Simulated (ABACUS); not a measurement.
**Geometry relaxation, with input and output: Sn (part 2 of 2)**

The same run, continued: Sn (2 atoms in the cell); Kohn-Sham DFT of a periodic cell, HCTH407, SG15 ONCV 1.2 PBE, no spin polarisation (ABACUS 3.10.1); cutoff 993.22 eV, 6×6×6 k-mesh, fermi-dirac of 0.05 eV. The structure derives from an entry of the Crystallography Open Database.

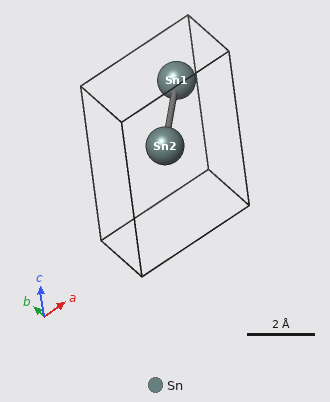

*The geometry at step 1 of the log (ball-and-stick view of the cell of the calculation, seen slightly off an axis; atoms are numbered from 1 in the order of the input).*

Output, continued:
```
----------------------------------------------------------
 E_KohnSham     -242.1837331275      -3295.0787334455
 E_KS(sigma->0) -242.1836594775      -3295.0777313859
 E_Harris       -242.1833213645      -3295.0731311230
 E_band         -15.3697690158       -209.1164355584
 E_one_elec     -102.1023952110      -1389.1743543174
 E_Hartree      63.2097934292        860.0133600396
 E_xc           -30.4940044389       -414.8922152061
 E_Ewald        -172.7969796068      -2351.0235198424
 E_entropy(-TS) -0.0001473000        -0.0020041191
 E_descf        0.0000000000         0.0000000000
 E_exx          0.0000000000         0.0000000000
 E_Fermi        0.7076325615         9.6278349265
----------------------------------------------------------

 charge density convergence is achieved
 final etot is -3295.0787334 eV
 EFERMI = 9.6278349265 eV

 STATE ENERGY(eV) AND OCCUPATIONS    NSPIN == 1
[... levels at 4 further k points ...]

------------------------------------------------------------------------------------------
 TOTAL-FORCE (eV/Angstrom)
------------------------------------------------------------------------------------------
                       Sn1         0.0000000000         0.0000000000         0.0000000000
                       Sn2         0.0000000000         0.0000000000         0.0000000000
------------------------------------------------------------------------------------------

----------------------------------------------------------------
 TOTAL-STRESS (KBAR)
----------------------------------------------------------------
        54.6582070034        -0.0000000000        -0.0000000000
        -0.0000000000        54.6582070034         0.0000000000
        -0.0000000000         0.0000000000        54.6582070034
----------------------------------------------------------------
 TOTAL-PRESSURE: 54.658207 KBAR

 Largest gradient in force is 0.000000 eV/A.
 Threshold is 0.005000 eV/A.

 Largest gradient in stress is 54.658207 kbar.
 Threshold is 0.200000 kbar.

 Relaxation is not converged yet!
CARTESIAN COORDINATES ( UNIT =       8.641032050000 Bohr ).
    atom                   x                   y                   z     mag                  vx                  vy                  vz
tauc_Sn1            1.1218171784        1.1218171784        1.1218171784  0.0000        0.0000000000        0.0000000000        0.0000000000
tauc_Sn2            0.7478781190        0.7478781190        0.7478781190  0.0000        0.0000000000        0.0000000000        0.0000000000

                          Volume (Bohr^3) = 539.783152
                             Volume (A^3) = 79.987515

 Lattice vectors: (Cartesian coordinate: in unit of a_0)
            -0.000000           +0.747878           +0.747878
            +0.747878           -0.000000           +0.747878
            +0.747878           +0.747878           +0.000000
 Reciprocal vectors: (Cartesian coordinate: in unit of 2 pi/a_0)
            -0.668558           +0.668558           +0.668558
            +0.668558           -0.668558           +0.668558
            +0.668558           +0.668558           -0.668558

 -------------------------------------------
 STEP OF RELAXATION : 2
 -------------------------------------------

[... set-up of the moved cell ...]

 PW ALGORITHM --------------- ION=   2  ELEC=   1--------------------------------
 Notice: Threshold on eigenvalues was too large.
 hsover_error=0.280000 > DRHO=0.001638
 Origin diag ethr = 0.010000
 New diag ethr = 0.000006

 Density error is 0.000772516550
                          Error Threshold = 0.000005851405
----------------------------------------------------------
     Energy           Rydberg                 eV
----------------------------------------------------------
 E_KohnSham     -242.1925731400      -3295.1990079863
 E_Harris       -242.3393540309      -3297.1960644589
 E_Fermi        0.5342838850         7.2693051854
----------------------------------------------------------

[... 3 further cycles ...]
 PW ALGORITHM --------------- ION=   2  ELEC=   5--------------------------------

 Density error is 0.000000005063
                          Error Threshold = 0.000000001300
----------------------------------------------------------
     Energy           Rydberg                 eV
----------------------------------------------------------
 E_KohnSham     -242.1932724528      -3295.2085226243
 E_KS(sigma->0) -242.1931098456      -3295.2063102397
 E_Harris       -242.1938966682      -3295.2170155111
 E_band         -19.3340375588       -263.0530761452
 E_one_elec     -117.0675863387      -1592.7862253132
 E_Hartree      68.5975153761        933.3170777573
 E_xc           -30.3461000911       -412.8798733174
 E_Ewald        -163.3767761846      -2222.8550769819
 E_entropy(-TS) -0.0003252144        -0.0044247691
 E_descf        0.0000000000         0.0000000000
 E_exx          0.0000000000         0.0000000000
 E_Fermi        0.5334197015         7.2575473658
----------------------------------------------------------

 charge density convergence is achieved
 final etot is -3295.20852262425 eV
 EFERMI = 7.25754736578 eV

 STATE ENERGY(eV) AND OCCUPATIONS    NSPIN == 1
[... levels at 4 further k points ...]

------------------------------------------------------------------------------------------
 TOTAL-FORCE (eV/Angstrom)
------------------------------------------------------------------------------------------
                       Sn1         0.0000000000         0.0000000000         0.0000000000
                       Sn2         0.0000000000         0.0000000000         0.0000000000
------------------------------------------------------------------------------------------

----------------------------------------------------------------
 TOTAL-STRESS (KBAR)
----------------------------------------------------------------
        -8.3564632307         0.0000000000         0.0000000000
        -0.0000000000        -8.3564632307         0.0000000000
        -0.0000000000         0.0000000000        -8.3564632307
----------------------------------------------------------------
 TOTAL-PRESSURE: -8.356463 KBAR

 Largest gradient in force is 0.000000 eV/A.
 Threshold is 0.005000 eV/A.

 Largest gradient in stress is 8.356463 kbar.
 Threshold is 0.200000 kbar.

 Relaxation is not converged yet!
CARTESIAN COORDINATES ( UNIT =       8.641032050000 Bohr ).
    atom                   x                   y                   z     mag                  vx                  vy                  vz
tauc_Sn1            1.1078328163        1.1078328163        1.1078328163  0.0000        0.0000000000        0.0000000000        0.0000000000
tauc_Sn2            0.7385552109        0.7385552109        0.7385552109  0.0000        0.0000000000        0.0000000000        0.0000000000

                          Volume (Bohr^3) = 519.847241
                             Volume (A^3) = 77.033321

 Lattice vectors: (Cartesian coordinate: in unit of a_0)
            -0.000000           +0.738555           +0.738555
            +0.738555           -0.000000           +0.738555
            +0.738555           +0.738555           +0.000000
 Reciprocal vectors: (Cartesian coordinate: in unit of 2 pi/a_0)
            -0.676997           +0.676997           +0.676997
            +0.676997           -0.676997           +0.676997
            +0.676997           +0.676997           -0.676997

 -------------------------------------------
 STEP OF RELAXATION : 3
 -------------------------------------------

[... set-up of the moved cell ...]

 PW ALGORITHM --------------- ION=   3  ELEC=   1--------------------------------
 Notice: Threshold on eigenvalues was too large.
 hsover_error=0.280000 > DRHO=0.000833
 Origin diag ethr = 0.010000
 New diag ethr = 0.000003

 Density error is 0.000613418629
                          Error Threshold = 0.000002975469
----------------------------------------------------------
     Energy           Rydberg                 eV
----------------------------------------------------------
 E_KohnSham     -242.1931546759      -3295.2069201870
 E_Harris       -242.1037058408      -3293.9899063508
 E_Fermi        0.5650059101         7.6872997808
----------------------------------------------------------

[... 4 further cycles ...]
 PW ALGORITHM --------------- ION=   3  ELEC=   6--------------------------------

 Density error is 0.000000000249
                          Error Threshold = 0.000000000039
----------------------------------------------------------
     Energy           Rydberg                 eV
----------------------------------------------------------
 E_KohnSham     -242.1938651246      -3295.2165863384
 E_KS(sigma->0) -242.1937492558      -3295.2150098616
 E_Harris       -242.1939581364      -3295.2178518280
 E_band         -18.4938532981       -251.6217828302
 E_one_elec     -113.7705321718      -1547.9275020282
 E_Hartree      67.3923461226        916.9199088550
 E_xc           -30.3763383135       -413.2912854398
 E_Ewald        -165.4391090242      -2250.9145547718
 E_entropy(-TS) -0.0002317377        -0.0031529536
 E_descf        0.0000000000         0.0000000000
 E_exx          0.0000000000         0.0000000000
 E_Fermi        0.5690228409         7.7419529289
----------------------------------------------------------

 charge density convergence is achieved
 final etot is -3295.21658633835 eV
 EFERMI = 7.74195292888 eV

 STATE ENERGY(eV) AND OCCUPATIONS    NSPIN == 1
 1/4 kpoint (Cartesian) = 0.00000 0.00000 0.00000 (4909 pws)
       1     -14.121023       0.009259
       2     -14.121023       0.009259
       3     -14.121023       0.009259
       4     -14.084035       0.009259
       5     -14.084035       0.009259
       6     -13.870928       0.009259
       7     -13.870928       0.009259
       8     -13.861511       0.009259
       9     -13.861511       0.009259
      10     -13.861511       0.009259
      11      -2.016525       0.009259
      12       6.265150       0.009259
      13       7.917730       0.000267
      14       7.917730       0.000267
      15       7.917730       0.000267
      16      10.070899       0.000000
      17      10.070899       0.000000
      18      10.070899       0.000000

 2/4 kpoint (Cartesian) = 0.11283 0.11283 0.11283 (4816 pws)
       1     -14.132510       0.074074
       2     -14.132510       0.074074
       3     -14.116167       0.074074
       4     -14.067791       0.074074
       5     -14.067791       0.074074
       6     -13.892325       0.074074
       7     -13.892325       0.074074
       8     -13.867134       0.074074
       9     -13.843247       0.074074
      10     -13.843247       0.074074
      11      -1.786417       0.074074
      12       4.804259       0.074074
      13       7.562523       0.072082
      14       7.562523       0.072082
      15       8.173080       0.000013
      16      10.550721       0.000000
      17      10.550721       0.000000
      18      11.009897       0.000000

 3/4 kpoint (Cartesian) = 0.22567 0.22567 0.22567 (4813 pws)
       1     -14.143630       0.074074
       2     -14.143630       0.074074
       3     -14.105913       0.074074
       4     -14.048342       0.074074
       5     -14.048342       0.074074
       6     -13.910810       0.074074
       7     -13.910810       0.074074
       8     -13.878928       0.074074
       9     -13.829846       0.074074
      10     -13.829846       0.074074
      11      -1.165383       0.074074
      12       2.905513       0.074074
      13       7.091812       0.074074
      14       7.091812       0.074074
      15       7.891924       0.003515
      16      11.070137       0.000000
      17      11.070137       0.000000
      18      13.165057       0.000000

 4/4 kpoint (Cartesian) = 0.33850 0.33850 0.33850 (4802 pws)
       1     -14.146847       0.037037
       2     -14.146847       0.037037
       3     -14.100459       0.037037
       4     -14.041851       0.037037
       5     -14.041851       0.037037
       6     -13.916625       0.037037
       7     -13.916625       0.037037
       8     -13.885155       0.037037
       9     -13.825679       0.037037
      10     -13.825679       0.037037
      11      -0.661583       0.037037
      12       1.940704       0.037037
      13       6.912061       0.037037
      14       6.912061       0.037037
      15       7.743010       0.018323
      16      11.156260       0.000000
      17      11.156260       0.000000
      18      14.129205       0.000000

------------------------------------------------------------------------------------------
 TOTAL-FORCE (eV/Angstrom)
------------------------------------------------------------------------------------------
                       Sn1         0.0000000000         0.0000000000         0.0000000000
                       Sn2         0.0000000000         0.0000000000         0.0000000000
------------------------------------------------------------------------------------------

----------------------------------------------------------------
 TOTAL-STRESS (KBAR)
----------------------------------------------------------------
         0.1674632146         0.0000000000         0.0000000000
         0.0000000000         0.1674632146        -0.0000000000
         0.0000000000        -0.0000000000         0.1674632146
----------------------------------------------------------------
 TOTAL-PRESSURE: 0.167463 KBAR

 Largest gradient in force is 0.000000 eV/A.
 Threshold is 0.005000 eV/A.

 Largest gradient in stress is 0.167463 kbar.
 Threshold is 0.200000 kbar.

 Relaxation is converged!

 --------------------------------------------
 !FINAL_ETOT_IS -3295.2165863383506803 eV
 --------------------------------------------
```

Trajectory as extended XYZ (Å, eV, eV/Å), 3 frames, from step=0 to step=2:
```
2
Lattice="0.0000 3.2333 3.2333 3.2333 0.0000 3.2333 3.2333 3.2333 0.0000" Properties=species:S:1:pos:R:3:forces:R:3 step=0 energy=-3295.07873 pressure_GPa=5.47
Sn    4.8500    4.8500    4.8500    0.0000   0.0000   0.0000
Sn    3.2333    3.2333    3.2333    0.0000   0.0000   0.0000
2
Lattice="-0.0000 3.4198 3.4198 3.4198 -0.0000 3.4198 3.4198 3.4198 0.0000" Properties=species:S:1:pos:R:3:forces:R:3 step=1 energy=-3295.20852 pressure_GPa=-0.84
Sn    5.1297    5.1297    5.1297    0.0000   0.0000   0.0000
Sn    3.4198    3.4198    3.4198    0.0000   0.0000   0.0000
2
Lattice="-0.0000 3.3771 3.3771 3.3771 -0.0000 3.3771 3.3771 3.3771 0.0000" Properties=species:S:1:pos:R:3:forces:R:3 step=2 energy=-3295.21659 pressure_GPa=0.02
Sn    5.0657    5.0657    5.0657    0.0000   0.0000   0.0000
Sn    3.3771    3.3771    3.3771    0.0000   0.0000   0.0000
```

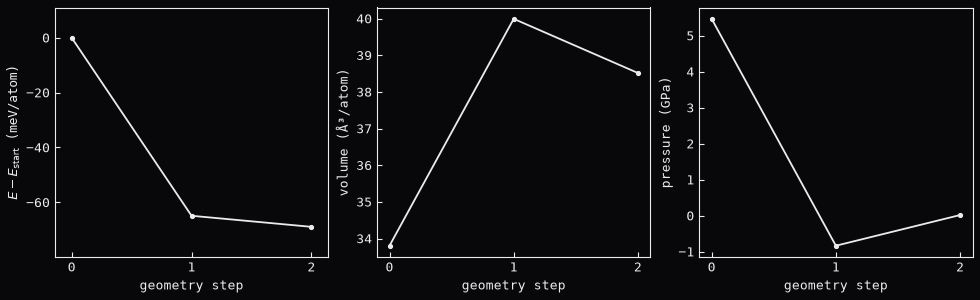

*Progress of the relaxation, step by step (steps are counted from 0).*

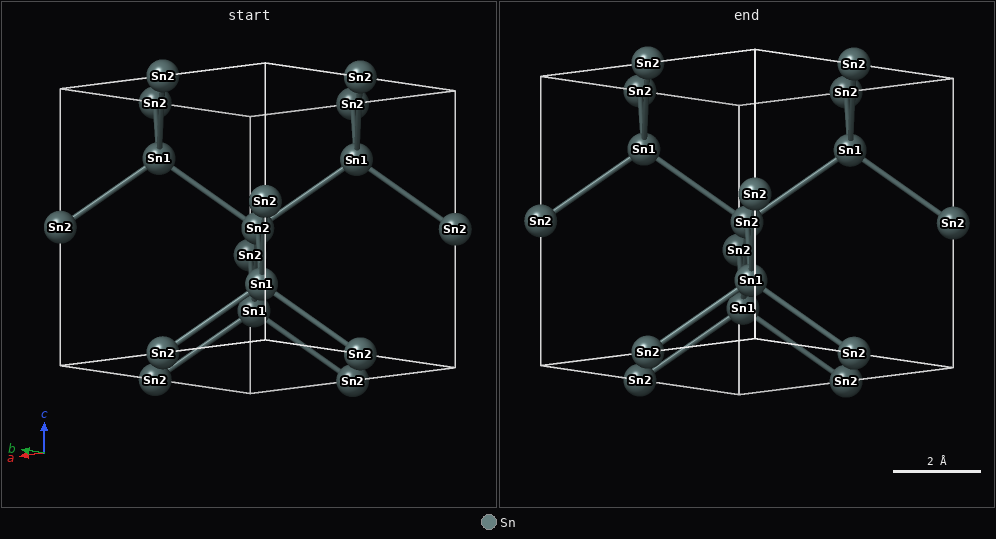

*Before (left) and after (right) the relaxation, at one scale (ball-and-stick view of the cell 4 times as large as that of the calculation, set on its symmetry axes, seen at an oblique angle).*

After 2 geometry steps the energy has fallen by 68.9 meV per atom. All forces vanish by symmetry, so only the cell relaxes. The pressure goes from 5.47 to 0.02 GPa. No atom moves by more than 0.005 Å relative to the cell. The volume changes by +13.9 %, with a = b = c 6.467 → 6.754 Å (+4.4 %). Among the contacts that change: Sn1–Sn2 2.800 → 2.925 Å. The space group stays Fd-3m (No. 227). (Atoms are counted from 1 in the order of the input.)

The run was set up as follows.

Input file:
```
INPUT_PARAMETERS
suffix              Sn
calculation         cell-relax
basis_type          pw
pseudo_dir          ./
symmetry            1
dft_functional      GGA_XC_HCTH_407
ecutwfc             73
pseudo_rcut         10
nspin               1
nbands              18
ks_solver           dav
smearing_method     fd
smearing_sigma      0.00367493
scf_thr             1e-08
scf_nmax            100
mixing_type         broyden
mixing_beta         0.7
cal_force           1
cal_stress          1
relax_nmax          60
force_thr_ev        0.005
relax_method        cg
out_stru            1
stress_thr          0.2
kpar                4
```

File STRU:
```
ATOMIC_SPECIES
Sn 118.7100 Sn_ONCV_PBE-1.2.upf

LATTICE_CONSTANT
8.6410320500

LATTICE_VECTORS
0.0000000000 0.7071067812 0.7071067812
0.7071067812 0.0000000000 0.7071067812
0.7071067812 0.7071067812 0.0000000000

ATOMIC_POSITIONS
Cartesian

Sn
0.0
2
1.0606601718 1.0606601718 1.0606601718 1 1 1
0.7071067812 0.7071067812 0.7071067812 1 1 1
```

File KPT:
```
K_POINTS
0
Gamma
6 6 6 0 0 0
```

Command:
```bash
OMP_NUM_THREADS=1 mpirun -np 4 abacus > log
```

Key numbers:

| quantity | value |
| --- | --- |
| outcome | converged |
| space group (tolerance 0.01 Å) | Fd-3m (227) |
| electrons treated | 28 |
| free energy | −3295.2166 eV |
| Fermi energy | 7.742 eV |
| gap on the k-point mesh | none (metallic) |
| pressure | 0.02 GPa |
| final volume | 77.03 Å³ |
| largest force (length of the vector) at the end | under 0.001 eV/Å |
| final cell | a = 4.776 Å, b = 4.776 Å, c = 4.776 Å, α = 60.00°, β = 60.00°, γ = 60.00° |
| hardware | 4 threads of AMD EPYC (Zen 4), 16 GiB of memory available, shared host |
